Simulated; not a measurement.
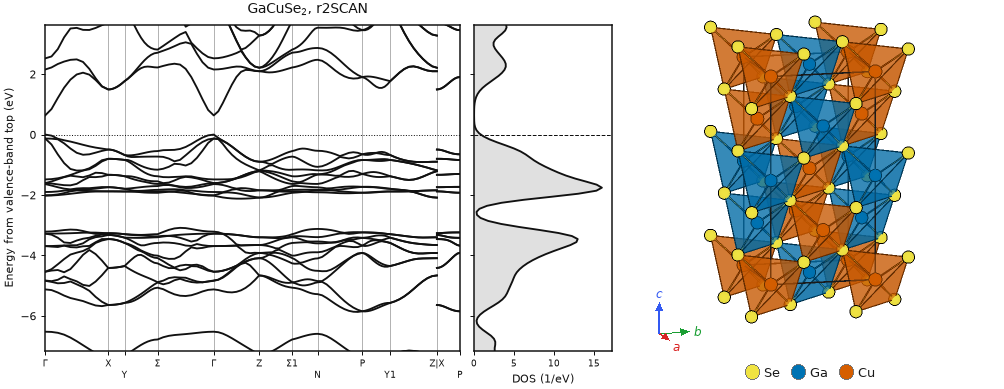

Band structure and density of states, beside the structure. Energies are counted from the top of the valence band. The DOS curve is built from the levels of the k mesh with Gaussians 0.55 eV wide, which also blur the band edges; ripples of that width can come from the mesh.

System: chalcopyrite-type GaCuSe$_{2}$, space group I-42d, 8 atoms in the primitive cell.

Space group I-42d (No. 122). a = 5.619 Å, b = 5.619 Å, c = 11.026 Å, α = 90.00°, β = 90.00°, γ = 90.00°
| atom | site | symmetry | x | y | z |
| --- | --- | --- | --- | --- | --- |
| Se | 8d | .2. | 0.2500 | 0.7506 | 0.3750 |
| Ga | 4b | -4.. | 0.5000 | 0.0000 | 0.2500 |
| Cu | 4a | -4.. | 0.0000 | 0.5000 | 0.2500 |

Level of theory: r2SCAN, built-in PAW, no spin polarisation, no spin-orbit coupling, 7×7×7 k mesh, 500 eV cutoff, Fermi-Dirac smearing of 0.05 eV.

Read off the fundamental gap and say whether it is direct.

A semiconductor. The gap along this path is 0.63 eV and direct: both edges lie at Γ.

Spin-orbit coupling is left out, which matters for Se. The PAW data sets were made with another functional. LDA, GGA and most meta-GGA functionals understate gaps. In reduced coordinates of the cell that was run, X is (0, 0, 0.5), Y is (−0.13, 0.13, 0.5), Σ is (−0.315, 0.315, 0.315), Z is (0.5, 0.5, −0.5), Σ1 is (0.315, 0.685, −0.315), N is (0, 0.5, 0), P is (0.25, 0.25, 0.25) and Y1 is (0.5, 0.5, −0.13).

Time and hardware: the r2SCAN band structure behind this (8 atoms in its input) took 74 s of wall time on 4 threads of Arm Neoverse V2, with a peak memory of 2 GiB. Launch command: `dft run input.yaml --threads 4 --pin off --max-ram 11264MiB --backend cpu --events-out ev --progress --plain --runs-dir out`. The host was shared, so the time is rough. The program was a development build.
